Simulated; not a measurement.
Take the following structure.

```
CELL_PARAMETERS angstrom
4.07100 0.00000 0.00000
0.00000 4.07100 0.00000
0.00000 0.00000 6.90871
ATOMIC_POSITIONS crystal
Ga 0.00000 0.00000 0.00000
Sb 0.00000 0.50000 0.25000
Ga 0.50000 0.50000 0.50000
Sb 0.50000 0.00000 0.75000
```

**What would you see if this were drawn?**

Its composition is GaSb. Its lattice is body-centred tetragonal, its space group I-4m2 (No. 119). Counting shared atoms by their share gives 2 Ga, 2 Sb, or 4 atoms. Ga is coordinated by four Sb in a distorted tetrahedral arrangement at 2.67 Å. Sb is linked to four Ga in a distorted tetrahedral arrangement at 2.67 Å. The bonds build a three-dimensional framework.

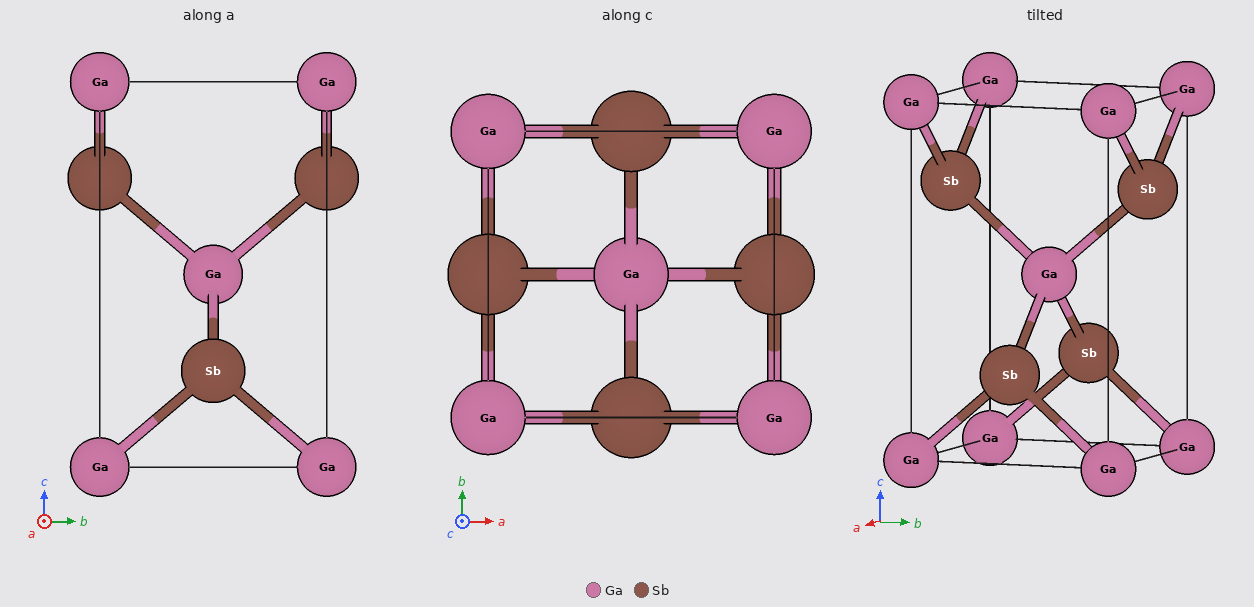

Ball-and-stick drawing of the structure, looking along the a axis, along the c axis and slightly off an axis. The parallelepiped is the conventional unit cell.

Source of the structure: a structure as deposited in the Crystallography Open Database. The cell was then strained or its atoms displaced on purpose. An electronic-structure calculation with the program was run on it.

A run of the r2SCAN single point behind this (2 atoms in its input) took 44 s (wall time) on one thread of Intel Xeon at 2.5 GHz (Skylake/Cascade Lake), with a peak memory of 0.61 GiB. The host was shared, and the program was a development build.
